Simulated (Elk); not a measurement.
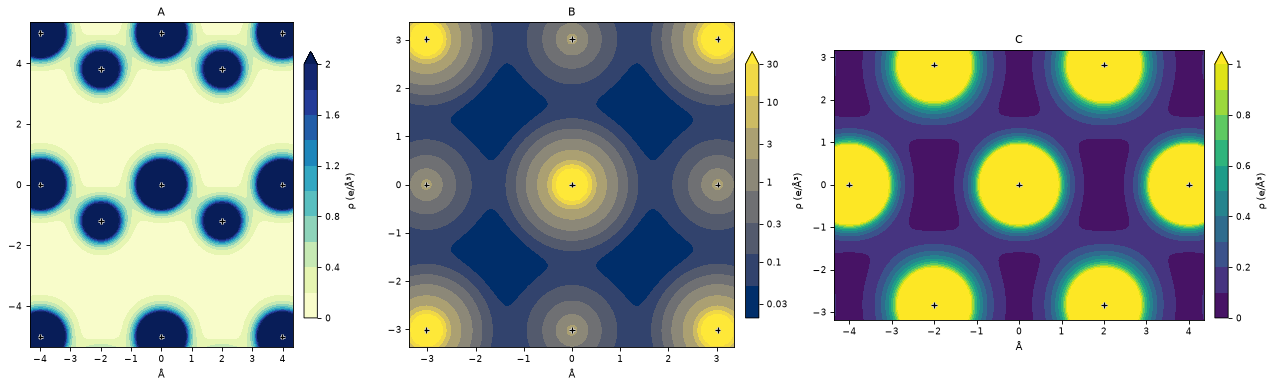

The total electron density of 3 systems, each on a plane through atoms (crosses mark nuclei in the plane).

All numbers below come from Kohn-Sham DFT of a periodic cell, PBE, APW+lo converged (Elk).

System 1: TePb, the (011) plane of the conventional cell. Space group Pm-3m; a structure from a database of computed crystals, not necessarily the ambient phase.

```
CELL_PARAMETERS angstrom
4.00229 0.00000 0.00000
0.00000 4.00229 0.00000
0.00000 0.00000 4.00229
ATOMIC_POSITIONS crystal
Pb 0.00000 0.00000 0.00000
Te 0.50000 0.50000 0.50000
```

System 2: PbO, the (010) plane of the conventional cell. Space group P4/nmm.

```cif
data_structure
_symmetry_space_group_name_H-M 'P 1'
_symmetry_Int_Tables_number 1
_cell_length_a 3.9900
_cell_length_b 3.9900
_cell_length_c 5.0100
_cell_angle_alpha 90.000
_cell_angle_beta 90.000
_cell_angle_gamma 90.000
_cell_volume 79.76
loop_
_atom_site_label
_atom_site_type_symbol
_atom_site_fract_x
_atom_site_fract_y
_atom_site_fract_z
_atom_site_occupancy
Pb1 Pb 0.50000 0.00000 0.76000 1
Pb2 Pb 0.00000 0.50000 0.24000 1
O1 O 0.50000 0.50000 0.00000 1
O2 O 0.00000 0.00000 0.00000 1
```

System 3: RbH, the (100) plane of the conventional cell. Space group Fm-3m.

```
Rb H
1.0
     6.03700    0.00000    0.00000
     0.00000    6.03700    0.00000
     0.00000    0.00000    6.03700
Rb H
4 4
Direct
  0.00000 0.00000 0.00000
  0.50000 0.50000 0.00000
  0.50000 0.00000 0.50000
  0.00000 0.50000 0.50000
  0.50000 0.00000 0.00000
  0.00000 0.50000 0.00000
  0.00000 0.00000 0.50000
  0.50000 0.50000 0.50000
```

**Which map belongs to which system?**

Panel A is system 2, PbO: the plane holds Pb and O. Pb–O (2.33 Å): ρ at the midpoint is about 0.45 e/Å³. Panel B is system 3, RbH: the plane holds Rb and H. Rb–H (3.02 Å): ρ is about 0.08 e/Å³ halfway. Panel C is system 1, TePb: the plane holds Pb and Te. Te–Pb (3.47 Å): the density is about 0.14 e/Å³ at the midpoint.

Timing: 3 timed runs behind this (PBE single point; inputs of 2 to 4 atoms) took 18 s to 5.1 min of wall time each, on 2 to 4 threads of various AMD EPYC and Intel Xeon processors. Launch command of the longest: `OMP_NUM_THREADS=4 elk`. The hosts were shared with other jobs.
